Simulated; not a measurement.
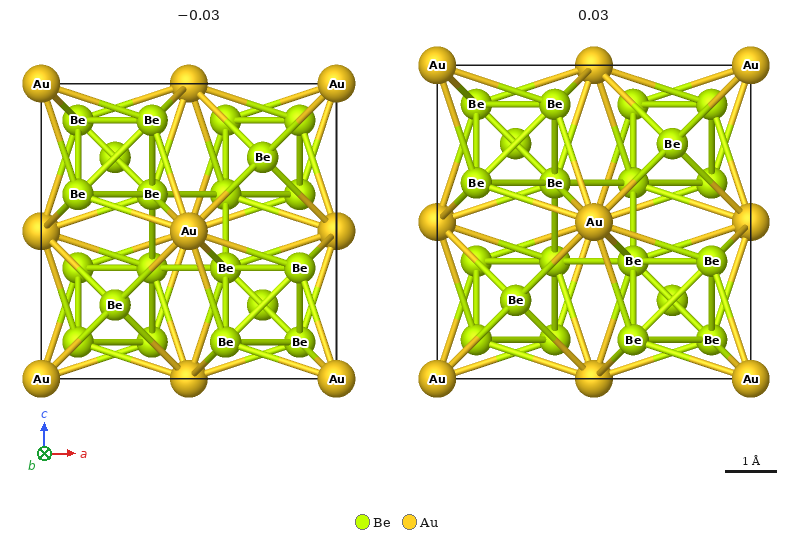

Crystalline Be5Au (set up in F-43m), under equal strain along all axes (cell held, atoms relaxed), with energies (extrapolated to zero smearing) counted from the relaxed crystal, which is the row at zero. The picture shows the first and the last member. The picture is a ball-and-stick view of the conventional cell (4 times the calculation's cell), seen along the b axis. Lengths and directions refer to the drawn axes.

Computed with an electronic-structure code: DFT PBEsol, scalar-relativistic, plane waves, PAW. Settings: plane-wave cutoff 420 eV; k-point mesh 10 × 10 × 10; occupations gaussian; smearing width 0.1 eV; no spin polarisation; atoms relaxed in a fixed cell; force threshold 0.008 eV/Å.

| strain | energy (meV/atom) | a (Å) |
| --- | --- | --- |
| −0.03 | 37.63 | 5.890 |
| −0.02 | 16.25 | 5.951 |
| −0.01 | ? | ? |
| 0.0 | 0.00 | 6.072 |
| 0.01 | 3.69 | 6.133 |
| 0.02 | 14.40 | 6.194 |
| 0.03 | 31.51 | 6.254 |

Q: Fill in the missing row.

A: A parabola through three neighbouring rows (−0.03, −0.02, 0.0) gives, with Lagrange weights, (−0.3333)(37.63) + (1.0000)(16.25) + (0.3333)(0.00) = 3.71 meV/atom. The calculation gives 3.96 meV/atom (a = 6.011 Å). The estimate is 0.25 meV/atom too low. From the first member to the last: Au–Be 2.550 → 2.708 Å, Au–Be 2.443 → 2.593 Å, Be–Be 2.076 → 2.209 Å.

The whole series:

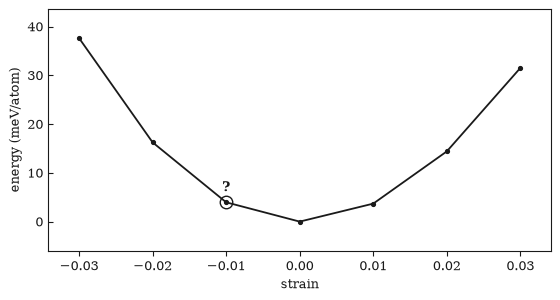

Whether another phase lies lower wasn't checked.

Wall-clock times with 6 atoms in the input, where recorded: PBEsol single point, 4.1 s; PBEsol relaxation (6 runs), 8.6 to 10 s each. They ran on one thread of Arm Neoverse V2. Launch command: `dft run input.yaml --threads 1 --pin off --max-ram 2560MiB --backend cpu --events-out ev --progress --plain --runs-dir out`. The times give a sense of scale, and aren't a controlled comparison. The hosts were shared, so the times are rough. The program was a development build.
